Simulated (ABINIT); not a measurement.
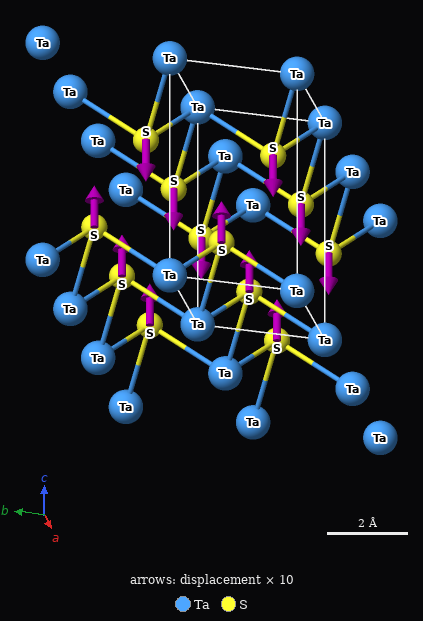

This is a relaxation of crystalline TaS2 (set up in P-3m1). The starting structure is drawn; purple arrows show the displacements (the part carried along by the change of the cell is left out), magnified 10 times.

The picture is a ball-and-stick view of the cell of the calculation, repeated 3 × 2 × 1 with one cell outlined, seen from a free direction.

The run lets cell and atoms move.

Theory: Kohn-Sham DFT of a periodic cell, LDA, PseudoDojo NC SR LDA v0.4.1 standard (ABINIT).

The input:
```
# Pseudopotentials
pp_dirpath "./"
pseudos "Ta.upf, S.upf"

# Structure
acell 3.35 3.35 5.86 Angstrom
rprim
     1.0000000000     0.0000000000     0.0000000000
    -0.5000000000     0.8660254038     0.0000000000
     0.0000000000     0.0000000000     1.0000000000
ntypat 2
znucl 73 16
natom 3
typat 1 2 2
chkprim 0
chksymtnons 0
tolsym 1.0e-6
xred
            0.0            0.0            0.0
            2/3            1/3            3/4
            1/3            2/3            1/4

# Plane-wave basis
ecut 25.0
ecutsm 0.5

# k points
kptopt 1
ngkpt 7 7 4
nshiftk 1
shiftk 0.0 0.0 0.0

# Exchange and correlation
ixc 7

# Bands and occupations
nband 17
occopt 3
tsmear 0.05 eV

# SCF cycle
nstep 80
tolvrs 1.0e-12

# Output
iomode 3
prteig 0
prtebands 0
prtwf 0
prtden 0

# Relaxation
ionmov 22
optcell 2
ntime 50
tolmxf 2.0e-5
dilatmx 1.08
```

Run as
```bash
abinit run.abi > log 2>&1
```

### Atoms of which element are displaced furthest, and by how much?

Sulfur: up to 0.11 Å, against 0.00 Å for tantalum.

### What did the optimiser do to the structure, and how much energy did it gain?

The energy falls by 22.7 meV per atom in 11 geometry steps. The largest force component goes from 0.68 to 0.00029 eV/Å. The pressure goes from 0.83 to 0.00 GPa. The largest moves relative to the cell, 0.11 Å, are those of S atoms. Ta stays in place. The drawn cell changes as follows: a = b 3.350 → 3.285 Å (−1.9 %), c 5.860 → 5.698 Å (−2.8 %); the volume changes by −6.5 %. Near-neighbour distances that change, for instance: Ta–Ta 3.350 → 3.285 Å, S–Ta 2.426 → 2.441 Å. Bond angles that change, for instance: S–Ta–S 87.3° → 84.6°, Ta–S–Ta 87.3° → 84.6°, S–Ta–S 92.7° → 95.4°. The space group stays P-3m1 (No. 164).

The LDA cell relaxation behind this (3 atoms in its input) took 9.2 min of wall time on one thread of Arm Neoverse V1. The host was shared, so the time is rough.
